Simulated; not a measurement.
**Nudged elastic band of NaZr$_{8}$S$_{16}$ (charge +1) (part 3 of 3)**

NaZr$_{8}$S$_{16}$ (defect cell, 25 atoms in the cell, total charge +1); DFT PBE, scalar-relativistic, plane waves, PAW, no spin polarisation; cutoff 420 eV, 2×2×2 k-mesh, Gaussian smearing of 0.02 eV. The structure derives from a Materials Project entry. It belongs to a series of runs on one base structure; here: climbing-image band for the jump of Na by 3.69 A.

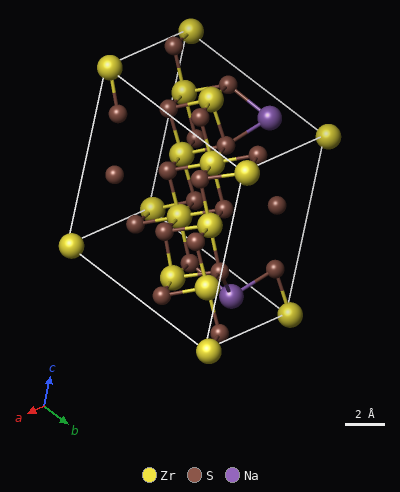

The structure as given in the input (ball-and-stick view of the cell of the calculation, seen slightly off an axis). An atom can appear more than once, as a periodic image.

**Output, continued**
```
  k-point 2: bands = ["-45.3856", "-43.5540", "-43.5489", "-43.5380", "-43.5321", "-43.5305", "-43.5271", "-43.5085", "-43.5049", "-21.6872", "-21.6734", "-21.6711", "-21.6319", "-21.6166", "-21.6065", "-21.5993", "-21.5895", "-21.5820", "-21.5747", "-21.5708", "-21.5594", "-21.5477", "-21.5438", "-21.5387", "-21.5293", "-21.5254", "-21.5164", "-21.5066", "-21.5028", "-21.4912", "-21.4889", "-21.4770", "-21.4572", "-17.3266", "-17.3123", "-17.3045", "-6.9462", "-6.4878", "-6.4148", "-6.2628", "-6.2202", "-6.1602", "-6.1115", "-5.9867", "-5.9659", "-5.9575", "-5.9222", "-5.8972", "-5.8691", "-5.8119", "-5.7745", "-5.7255", "1.3024", "1.3672", "1.4105", "1.6942", "1.9301", "1.9862", "2.0433", "2.0785", "2.1622", "2.2231", "2.2987", "2.3332", "2.3660", "2.4082", "2.4576", "2.5066", "2.5378", "2.6944", "2.7452", "2.8094", "2.8246", "2.9617", "2.9997", "3.0927", "3.1347", "3.2289", "3.3018", "3.3193", "3.3753", "3.4280", "3.5322", "3.5699", "3.7395", "3.8293", "3.8502", "3.9996", "4.0453", "4.1398", "4.1915", "4.2387", "4.2776", "4.3851", "4.6025", "4.6936", "4.7072", "4.8170", "4.8853", "5.0460", "6.7381", "6.7807", "7.0254", "7.1953", "7.2499", "7.3456", "7.4016", "7.4479", "7.6813", "7.7377", "7.8488", "7.8822", "8.1164", "8.4141", "8.4963", "8.5628", "8.5910", "8.6605", "8.7229", "8.7547", "8.8280", "8.8980", "8.9256", "9.0444", "9.8125"]
  k-point 3: bands = ["-45.3856", "-43.5540", "-43.5489", "-43.5380", "-43.5321", "-43.5305", "-43.5271", "-43.5085", "-43.5049", "-21.6872", "-21.6734", "-21.6711", "-21.6319", "-21.6167", "-21.6065", "-21.5993", "-21.5895", "-21.5820", "-21.5747", "-21.5708", "-21.5594", "-21.5477", "-21.5438", "-21.5387", "-21.5293", "-21.5254", "-21.5164", "-21.5066", "-21.5028", "-21.4912", "-21.4889", "-21.4770", "-21.4572", "-17.3266", "-17.3123", "-17.3045", "-6.9489", "-6.4869", "-6.4162", "-6.2563", "-6.2088", "-6.1679", "-6.1115", "-5.9937", "-5.9677", "-5.9520", "-5.9210", "-5.8944", "-5.8759", "-5.7973", "-5.7896", "-5.7261", "1.3001", "1.3887", "1.4019", "1.6639", "1.9553", "1.9879", "2.0609", "2.0842", "2.1317", "2.2059", "2.2855", "2.3432", "2.3841", "2.4132", "2.4671", "2.4843", "2.5377", "2.7058", "2.7338", "2.8157", "2.8392", "2.9602", "2.9974", "3.0825", "3.1663", "3.2098", "3.2879", "3.3450", "3.3580", "3.4300", "3.5303", "3.5766", "3.7431", "3.8229", "3.8565", "4.0210", "4.0494", "4.1292", "4.1905", "4.2249", "4.2867", "4.3553", "4.5854", "4.6836", "4.7402", "4.8158", "4.9009", "5.0215", "6.7361", "6.7952", "7.0281", "7.1979", "7.2521", "7.3084", "7.4304", "7.4686", "7.6770", "7.7416", "7.8021", "7.9144", "8.1116", "8.4297", "8.4891", "8.5403", "8.5941", "8.6719", "8.7078", "8.7591", "8.8116", "8.8910", "8.9508", "9.0453", "9.8010"]
this run last wrote the band of iteration 8 to [file]; this run last wrote the band within `neb.f_tol` of iteration 7 to [file]
--- NEB band (5 images, 8 band iterations, 187 SCF iterations) ---
  forward barrier  = 0.479839 eV
  backward barrier = 0.479839 eV
  lagrangian_above_aufbau_ev (what the smearing adds, to first order; not taken off the barriers): saddle image +0.000000 eV, end points +0.000000 and +0.000000 eV
  climbing image's point = of an order that was not read
  energies are F+E_penalty+E_count in eV, relative to image 0
  image     s (Å)  Δ vs image 0  max|band force component| (eV/Å)
      0    0.0000      0.000000                                 —
      1    1.0079      0.210274                          4.072e-2
  *   2    2.0154      0.479839                          2.632e-2
      3    3.0224      0.210482                          4.068e-2
      4    4.0299      0.000000                                 —
  climbing-image geometry (image 2):
  cell:  # Å, volume = 635.8533 Å³
    - [-5.5278126792, -3.1914841384, 6.7579064593]
    - [-5.5278126792, -3.1914841384, -6.7579064593]
    - [9.213021132, -3.1914841384, 0.0]
  atoms:
    - { symbol: Zr, position: [0.8965097552310466, 0.8572109075825882, 0.2512894516191896] }
    - { symbol: Zr, position: [0.7687721000521368, 0.7327893287616143, 0.5053574180542515] }
    - { symbol: Zr, position: [0.5143014259148883, 0.4798443545554578, -0.0022310252333098135] }
    - { symbol: Zr, position: [0.6305813219024425, 0.6175199496735762, 0.7488444351272666] }
    - { symbol: Zr, position: [0.360638570927681, 0.39521166785763034, 0.252188130604008] }
    - { symbol: Zr, position: [0.2443630664082845, 0.25755341605399695, 0.5011295797288693] }
    - { symbol: Zr, position: [-0.021567550611593978, 0.01784439331207471, -0.0013303050965661153] }
    - { symbol: Zr, position: [0.10618007235381649, 0.1422583479023692, 0.7446076790135867] }
    - { symbol: S, position: [0.09078536508618304, 0.32983563314781916, 0.25497715401316606] }
    - { symbol: S, position: [0.9628228546783075, 0.18007387067180503, 0.47965254700191323] }
    - { symbol: S, position: [0.720406919441013, 0.9306512011337358, 0.006571858466452807] }
    - { symbol: S, position: [0.8334555334435289, 0.05748554068397349, 0.7335611186837552] }
    - { symbol: S, position: [0.6253724600736155, 0.7946427183853166, 0.2568269928594383] }
    - { symbol: S, position: [0.4907540178110181, 0.6999155851240231, 0.5121572000237063] }
    - { symbol: S, position: [0.23196481432803817, 0.45562643680306203, -0.0011184872443472105] }
    - { symbol: S, position: [0.3626823832798975, 0.5679277728954168, 0.7624923133302658] }
    - { symbol: S, position: [0.784158715467753, 0.545222657231488, -0.005012704255404066] }
    - { symbol: S, position: [0.642976505877969, 0.41942729208627216, 0.25107748735665636] }
    - { symbol: S, position: [0.3841919031686717, 0.175140516987787, 0.7378045998564036] }
    - { symbol: S, position: [0.5122657415560747, 0.30712979060591283, 0.4874723217265973] }
    - { symbol: S, position: [0.24957952414846502, 0.0804105198373915, -0.006858351211174563] }
    - { symbol: S, position: [0.15454872668368475, 0.9444073576983611, 0.24340030403179452] }
    - { symbol: S, position: [0.9121249128237986, 0.6949805132985251, 0.7703151427256132] }
    - { symbol: S, position: [0.041492193961487955, 0.8175667624302486, 0.5163996799041601] }
    - { symbol: Na, position: [0.43742179329179115, 0.9376540150795538, 0.12526759061370746] }
```

**The last band as extended XYZ (Å, eV, eV/Å)**
```
25
Lattice="-5.5278 -3.1915 6.7579 -5.5278 -3.1915 -6.7579 9.2130 -3.1915 0.0000" Properties=species:S:1:pos:R:3:forces:R:3 image=0 energy=-49435.98615
Zr   -7.3688   -6.3860   -0.0008    0.0024  -0.0036   0.0002
Zr   -3.6851   -6.3830   -0.0003   -0.0010   0.0007  -0.0001
Zr   -5.5248   -3.1897    0.2481    0.0020   0.0012  -0.0002
Zr   -0.0017   -6.3800   -0.0003   -0.0021   0.0043  -0.0002
Zr   -1.8324   -3.2095    0.0000    0.0010  -0.0019  -0.0003
Zr    1.8425   -3.1915    0.0003    0.0000  -0.0004  -0.0009
Zr   -0.0032   -0.0019   -0.2502   -0.0019  -0.0010   0.0028
Zr    5.5172   -3.1732   -0.0001   -0.0005   0.0005  -0.0004
S     0.0002   -2.1935   -1.5133    0.0003   0.0030   0.0018
S    -1.8508   -5.3153    5.3124    0.0003   0.0013  -0.0023
S    -9.1579   -5.2872   -1.5123   -0.0049  -0.0027  -0.0039
S     1.7857   -5.2861    5.2445    0.0030  -0.0014   0.0014
S    -5.5268   -5.2550   -1.3873    0.0008  -0.0034   0.0033
S    -1.8431   -5.3281   -1.4454    0.0012  -0.0002  -0.0023
S    -3.7299   -2.1535   -1.3798    0.0025   0.0020   0.0032
S     1.8983   -5.3500   -1.3870   -0.0018   0.0017   0.0032
S    -7.4257   -4.2875    1.5110    0.0056   0.0038   0.0041
S    -3.6288   -4.2883    1.5127   -0.0033   0.0015  -0.0024
S     3.6850   -4.1899    1.5127   -0.0005  -0.0038  -0.0019
S     0.0079   -4.2595    1.4452   -0.0003  -0.0014   0.0018
S    -1.7977   -1.0378    1.3790   -0.0040  -0.0019  -0.0036
S    -3.7413   -4.2238   -5.3717    0.0027  -0.0022  -0.0036
S    -1.8437   -7.5110    1.3862   -0.0005   0.0031  -0.0037
S     0.0003   -4.2462   -5.3130   -0.0011   0.0007   0.0018
Na   -5.5279   -3.1913   -3.3800    0.0000   0.0001   0.0020
25
Lattice="-5.5278 -3.1915 6.7579 -5.5278 -3.1915 -6.7579 9.2130 -3.1915 0.0000" Properties=species:S:1:pos:R:3:forces:R:3 image=1 energy=-49435.77588
Zr   -7.3781   -6.3900    0.1941   -0.0121  -0.0166  -0.0490
Zr   -3.6622   -6.3945    0.1714   -0.0308   0.0129  -0.0249
Zr   -5.5151   -3.1770    0.2410    0.0094  -0.0377  -0.0038
Zr   -0.0003   -6.3780    0.0812   -0.0475  -0.0214  -0.0130
Zr   -1.8361   -3.2211   -0.1829   -0.0009   0.0005   0.0362
Zr    1.8446   -3.2006   -0.0696    0.0269  -0.0069   0.0188
Zr    0.0028    0.0127   -0.2622   -0.0166  -0.0130   0.0141
Zr    5.4983   -3.1727   -0.1767    0.0165  -0.0336   0.0231
S     0.0265   -2.1605   -1.5955   -0.0281  -0.0134   0.0127
S    -1.8822   -5.2134    5.2979   -0.0079  -0.0263   0.0075
S    -9.0969   -5.2840   -1.4312   -0.0142  -0.0214   0.0023
S     1.8225   -5.2134    5.2430   -0.0136  -0.0281  -0.0011
S    -5.5190   -5.3408   -1.2315   -0.0124  -0.0090  -0.0405
S    -1.8561   -5.4204   -1.4236    0.0035  -0.0034  -0.0011
S    -3.7917   -2.1891   -1.4856   -0.0036   0.0062   0.0039
S     1.8796   -5.3930   -1.3904    0.0131  -0.0006   0.0056
S    -7.3986   -4.2399    1.5973    0.0080  -0.0150  -0.0136
S    -3.5775   -4.2162    1.5021   -0.0121  -0.0360   0.0048
S     3.7013   -4.1559    1.4366   -0.0183  -0.0135   0.0034
S    -0.0170   -4.1929    1.3933   -0.0204  -0.0203  -0.0027
S    -1.8696   -1.0682    1.2200   -0.0076  -0.0216   0.0359
S    -3.8069   -4.2753   -5.3413    0.0095   0.0118  -0.0041
S    -1.8150   -7.5722    1.4595   -0.0074  -0.0073  -0.0078
S     0.0077   -4.3538   -5.2616   -0.0021   0.0071  -0.0089
Na   -5.9739   -3.9068   -3.3744    0.1686   0.3067   0.0021
25
Lattice="-5.5278 -3.1915 6.7579 -5.5278 -3.1915 -6.7579 9.2130 -3.1915 0.0000" Properties=species:S:1:pos:R:3:forces:R:3 image=2 energy=-49435.50631
Zr   -7.3791   -6.3990    0.2656   -0.0136  -0.0053  -0.0127
Zr   -3.6445   -6.4051    0.2432   -0.0046   0.0065  -0.0088
Zr   -5.5160   -3.1657    0.2329   -0.0263   0.0041  -0.0075
Zr   -0.0001   -6.3732    0.0883   -0.0060   0.0130  -0.0209
Zr   -1.8548   -3.2171   -0.2336    0.0261  -0.0042   0.0074
Zr    1.8424   -3.2012   -0.0891    0.0062  -0.0133   0.0206
Zr    0.0083    0.0161   -0.2663    0.0137   0.0054   0.0123
Zr    5.4868   -3.1693   -0.2438    0.0047  -0.0064   0.0090
S     0.0240   -2.1562   -1.6155   -0.0059  -0.0033   0.0018
S    -1.8987   -5.1783    5.2897   -0.0075  -0.0047   0.0016
S    -9.0662   -5.2903   -1.4208    0.0016   0.0121  -0.0108
S     1.8334   -5.1846    5.2439    0.0003  -0.0044  -0.0011
S    -5.4834   -5.3516   -1.1439    0.0206  -0.0028  -0.0005
S    -1.8633   -5.4345   -1.4135    0.0061  -0.0138  -0.0072
S    -3.8112   -2.1909   -1.5115    0.0124   0.0016   0.0016
S     1.8806   -5.4035   -1.3870   -0.0059   0.0002  -0.0040
S    -7.3948   -4.2267    1.6147    0.0059   0.0033  -0.0017
S    -3.5596   -4.1920    1.5107   -0.0124  -0.0016  -0.0016
S     3.7055   -4.1398    1.4127   -0.0060   0.0138   0.0072
S    -0.0384   -4.1708    1.3863    0.0059  -0.0001   0.0042
S    -1.8873   -1.0313    1.1432   -0.0221   0.0035   0.0013
S    -3.8324   -4.2841   -5.3378   -0.0017  -0.0121   0.0110
S    -1.7868   -7.5875    1.4674    0.0074   0.0048  -0.0016
S     0.0089   -4.3898   -5.2446   -0.0003   0.0044   0.0010
Na   -6.4471   -4.7883   -3.3805    0.0015  -0.0008  -0.0007
25
Lattice="-5.5278 -3.1915 6.7579 -5.5278 -3.1915 -6.7579 9.2130 -3.1915 0.0000" Properties=species:S:1:pos:R:3:forces:R:3 image=3 energy=-49435.77567
Zr   -7.3734   -6.3956    0.2615    0.0165   0.0130  -0.0144
Zr   -3.6559   -6.4018    0.1760   -0.0164   0.0336  -0.0229
Zr   -5.5345   -3.1618    0.1821    0.0009  -0.0004  -0.0360
Zr   -0.0022   -6.3739    0.0687   -0.0271   0.0069  -0.0188
Zr   -1.8556   -3.2060   -0.2417   -0.0094   0.0376   0.0035
Zr    1.8427   -3.1965   -0.0820    0.0475   0.0214   0.0129
Zr    0.0074    0.0070   -0.1951    0.0122   0.0165   0.0490
Zr    5.5046   -3.1799   -0.1721    0.0311  -0.0131   0.0249
S     0.0280   -2.1431   -1.5982   -0.0081   0.0150   0.0136
S    -1.8704   -5.1937    5.2976    0.0074   0.0073   0.0078
S    -9.0914   -5.2993   -1.4175   -0.0095  -0.0118   0.0041
S     1.8347   -5.2206    5.2608    0.0020  -0.0072   0.0089
S    -5.5009   -5.3148   -1.2207    0.0075   0.0216  -0.0357
S    -1.8590   -5.4186   -1.4373    0.0183   0.0136  -0.0034
S    -3.7932   -2.1667   -1.5029    0.0122   0.0360  -0.0049
S     1.8594   -5.3816   -1.3942    0.0205   0.0203   0.0027
S    -7.3972   -4.2225    1.5947    0.0281   0.0135  -0.0127
S    -3.5789   -4.1938    1.4849    0.0037  -0.0063  -0.0039
S     3.6985   -4.1540    1.4228   -0.0036   0.0034   0.0011
S    -0.0372   -4.1815    1.3895   -0.0131   0.0006  -0.0055
S    -1.8516   -1.0421    1.2306    0.0123   0.0089   0.0407
S    -3.8016   -4.2905   -5.3275    0.0141   0.0215  -0.0023
S    -1.8031   -7.5526    1.4592    0.0080   0.0263  -0.0076
S     0.0198   -4.3611   -5.2438    0.0137   0.0281   0.0010
Na   -6.9233   -5.6677   -3.3847   -0.1691  -0.3065  -0.0020
25
Lattice="-5.5278 -3.1915 6.7579 -5.5278 -3.1915 -6.7579 9.2130 -3.1915 0.0000" Properties=species:S:1:pos:R:3:forces:R:3 image=4 energy=-49435.98615
Zr   -7.3674   -6.3812    0.2481    0.0020   0.0012  -0.0002
Zr   -3.6750   -6.4010    0.0000    0.0010  -0.0019  -0.0003
Zr   -5.5384   -3.1732   -0.0001   -0.0005   0.0005  -0.0004
Zr   -0.0001   -6.3829    0.0003    0.0000  -0.0004  -0.0009
Zr   -1.8459   -3.1934   -0.2502   -0.0019  -0.0010   0.0028
Zr    1.8442   -3.1945   -0.0008    0.0024  -0.0036   0.0002
Zr   -0.0017    0.0029   -0.0003   -0.0021   0.0043  -0.0002
Zr    5.5280   -3.1915   -0.0003   -0.0010   0.0007  -0.0001
S     0.0552   -2.0957   -1.5123   -0.0049  -0.0027  -0.0039
S    -1.8416   -5.2550    5.3706    0.0008  -0.0034   0.0033
S    -9.1573   -5.3500   -1.3870   -0.0018   0.0017   0.0032
S     1.8421   -5.3281    5.3125    0.0012  -0.0002  -0.0023
S    -5.5725   -5.3449   -1.3798    0.0025   0.0020   0.0032
S    -1.8424   -5.3850   -1.5133    0.0003   0.0030   0.0018
S    -3.7422   -2.0946   -1.5134    0.0030  -0.0014   0.0014
S     1.8344   -5.3153   -1.4455    0.0003   0.0013  -0.0023
S    -7.3707   -4.1899    1.5127   -0.0005  -0.0038  -0.0019
S    -3.6403   -4.2293    1.3790   -0.0039  -0.0019  -0.0036
S     3.6855   -4.2462    1.4449   -0.0011   0.0007   0.0018
S    -0.0561   -4.2238    1.3862    0.0027  -0.0022  -0.0036
S    -1.8437   -1.1280    1.3862   -0.0005   0.0031  -0.0037
S    -3.7405   -4.2875   -5.2469    0.0056   0.0038   0.0041
S    -1.8347   -7.4510    1.4452   -0.0003  -0.0014   0.0018
S     0.0564   -4.2883   -5.2452   -0.0033   0.0015  -0.0024
Na   -7.3705   -6.3828   -3.3800    0.0000   0.0001   0.0020
```

**Summary**

- outcome: converged
- barrier, forward: 0.480 eV
- barrier, backward: 0.480 eV
- electrons treated: 200
- wall time: 5.7 min (CPU time 18 min)
- peak memory: 2.8 GiB

**Remarks**

The cell is charged and computed with a neutralising background, so its energy and pressure depend on the cell and aren't those of a real crystal. The order of the saddle point was not checked.
